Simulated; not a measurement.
## Electronic structure of La₂W₃O₁₂ in real space

La₂W₃O₁₂, 68 atoms, a = 7.81 Å, b = 11.54 Å, c = 11.55 Å, α = 90.00°, β = 109.33°, γ = 90.00°.

Space group C2/c; a structure from a database of computed crystals, not necessarily the ambient phase.

Method: DFT LDA, scalar-relativistic, plane waves, PAW.

Core electrons are frozen (PAW), and the valence fields are smoothed inside the atomic spheres.

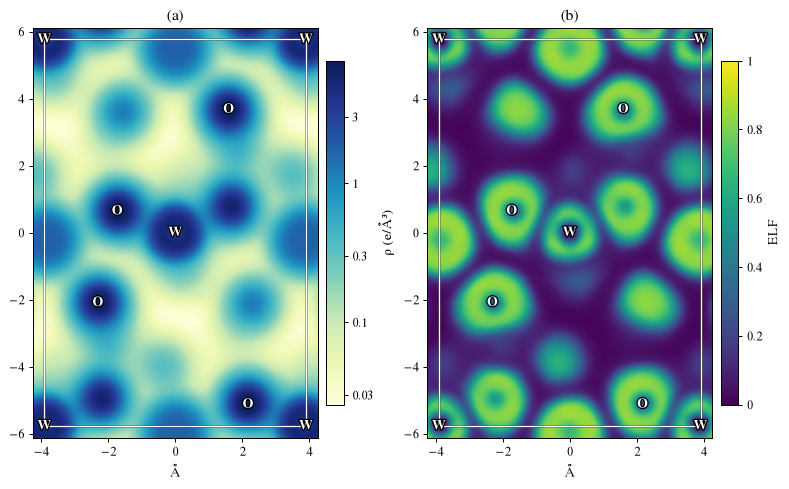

Figure 1. (a) valence pseudo-density; (b) ELF on the (001) plane of the conventional cell.

> Describe what can be read from this map.

- The section cuts through W and O sites.
- Atoms just off the plane (La, 0.5 Å away and O, 0.3 Å away) can leave unmarked features too.
- W–O (1.83 Å): ρ at the midpoint is about 1.4 e/Å³; the ELF peaks at about 0.80 in the valence shell of O, 0.5 Å from its nucleus, and drops to about 0.30 between the two atoms.
- Between the atoms the lowest density in this plane is 0.03 e/Å³.
- The features right at W lie inside the PAW spheres, where the map follows smoothed inner orbitals and isn't to be read closely.

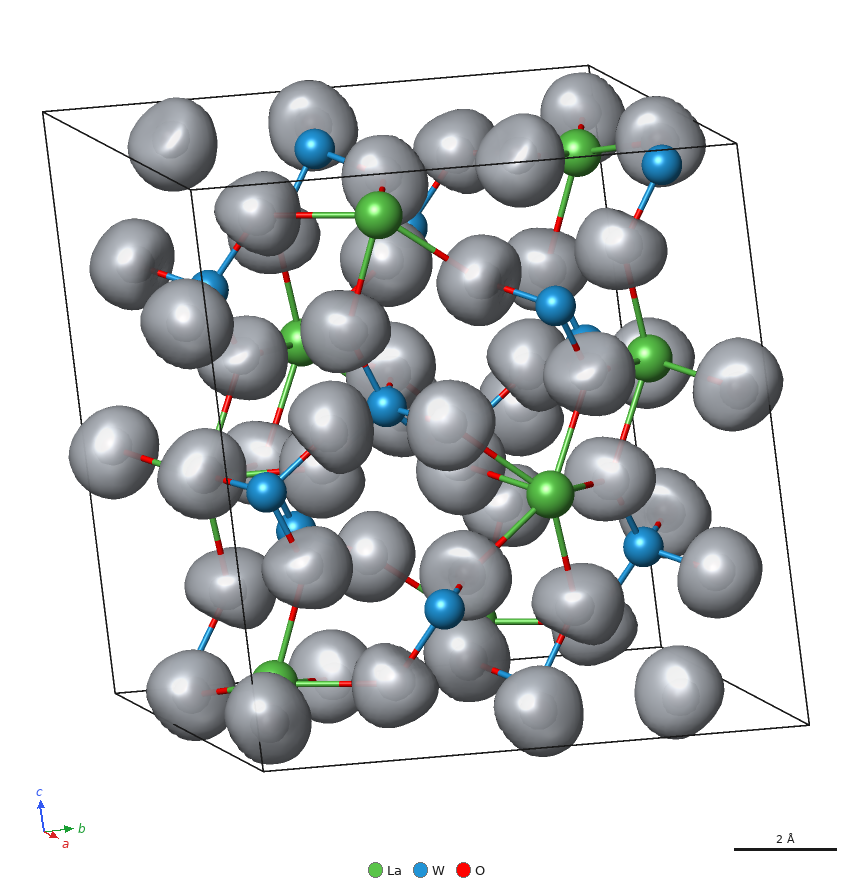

Figure 2. Isosurface of the ELF at 0.7 (grey), seen slightly off an axis. Core shells and regions of very low density are left out. Sticks mark near contacts.

> What do the ELF domains correspond to?

The surface consists of 48 regions wrapped around O (the valence shell of each), counted in one cell of 68 atoms. Regions shared between cells count once.


W–O (1.74 Å): the ELF peaks at about 0.75 in the valence shell of O, 0.5 Å from its nucleus, and drops to about 0.35 between the two atoms. La–O (2.40 Å): the ELF is about 0.25 at the midpoint: an ionic contact with no shared pair.

> Does the calculation give a band gap?

It is gapped, with a Kohn–Sham gap of 3.8 eV on the k-point mesh, an upper bound to the gap of this method.

Run time: the LDA single point behind this (34 atoms in its input) needed 2.2 min on 8 threads of Intel Xeon at 2.5 GHz (Skylake/Cascade Lake), with a peak memory of 6.4 GiB. Launch command: `dft run input.yaml --threads 8 --pin off --max-ram 22528MiB --backend cpu --events-out ev --progress --plain --runs-dir out`. The host was shared, so the time is rough. The program was a development build.
